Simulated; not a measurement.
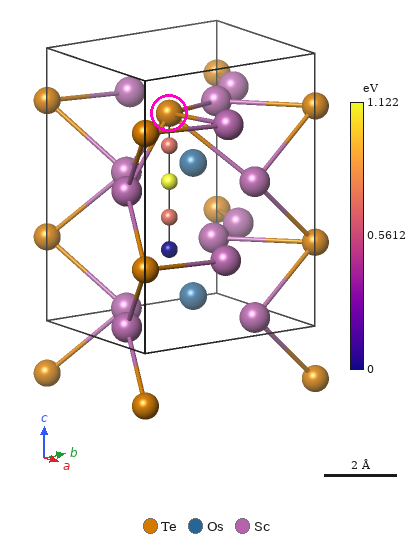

A search for the minimum-energy path of a defect cell of composition Sc$_{12}$Te$_{3}$Os$_{2}$ with a Te vacancy (17 atoms in the cell) by the nudged elastic band. Images are numbered from 0 (start) to 4 (end). The start is drawn whole; smaller spheres mark the moving atoms (Te) in the later images, joined by lines and coloured by the energy of the image relative to the start. The picture is a ball-and-stick view of the simulation cell (origin moved), seen slightly off an axis. The moving atom is ringed, with any periodic copies. Bonds to atoms that aren't drawn are left out.

The calculation used an electronic-structure code, DFT, PAW plane waves, PBE. Set-up: plane-wave cutoff 420 eV; k-point mesh 2 × 2 × 2; cold smearing 0.15 eV; 3 movable images; climbing image; force threshold 0.05 eV/Å; iteration limit 40.

**Describe the path and its energy.**

It is a vacancy jump: a nearby atom moves into the empty site and leaves its own site empty. A Te atom travels furthest, 3.86 Å from end to end, along −c, on a straight line. At the highest image its nearest neighbour (Sc) is 2.82 Å away, against 2.98 Å at the start, and the surrounding atoms stand up to 0.42 Å off the mean of their end positions. The barrier is about 1.12 eV in both directions, with image 2 at the top; the ends have the same energy. The band converged in 5 iterations, with a climbing image at the top.

Limits of the set-up: the periodic images lie only 7.6 Å apart, so the values are limited by the cell's size.

The run took 96 s on 4 threads of Intel(R) Xeon(R) 6975P-C (Granite Rapids), with other jobs on the host, peak memory 2.4 GiB.
